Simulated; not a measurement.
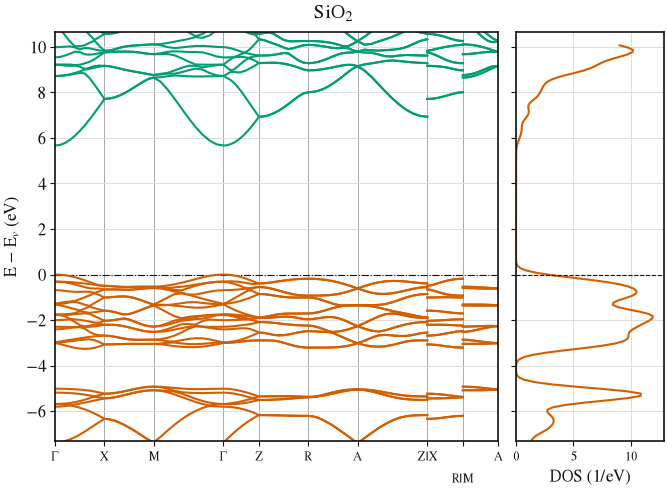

Band structure and density of states. Energies are counted from the top of the valence band. The DOS curve is built from the levels of the k mesh with Gaussians 0.55 eV wide, which also blur the band edges; ripples of that width can come from the mesh.

System: SiO2, space group P4_32_12, 12 atoms in the cell; a = 4.976 Å, c = 6.901 Å (tetragonal axes).

Level of theory: PBEsol, built-in PAW, no spin polarisation, no spin-orbit coupling, 6×6×4 k mesh, 420 eV cutoff, Fermi-Dirac smearing of 0.05 eV.

What does the band structure say about the gap?

An insulator. The gap along this path is 5.67 eV and direct: both edges lie at Γ.

How many bands meet at the valence-band top?

The top valence level at Γ is a single band, not degenerate (spin aside).

What are the direct gaps at X, M and Γ?

The direct gaps are 8.21 eV at X, 9.19 eV at M and 5.67 eV at Γ.

How much do the top valence band and the lowest conduction band disperse along the path?

The top valence band spans 0.6 eV and the lowest conduction band 3.5 eV.

The PAW data sets were made with another functional. LDA, GGA and most meta-GGA functionals understate gaps. The usual form of SiO2 is α-quartz.

Timing: a run of the PBEsol band structure behind this (12 atoms in its input) took 83 s on 4 threads of Intel Xeon at 2.5 GHz (Skylake/Cascade Lake), with a peak memory of 0.96 GiB. The command was `dft run input.yaml --threads 4 --pin off --max-ram 11264MiB --backend cpu --events-out ev --progress --plain --runs-dir out`. The host was shared, so the time is rough. The program was a development build.
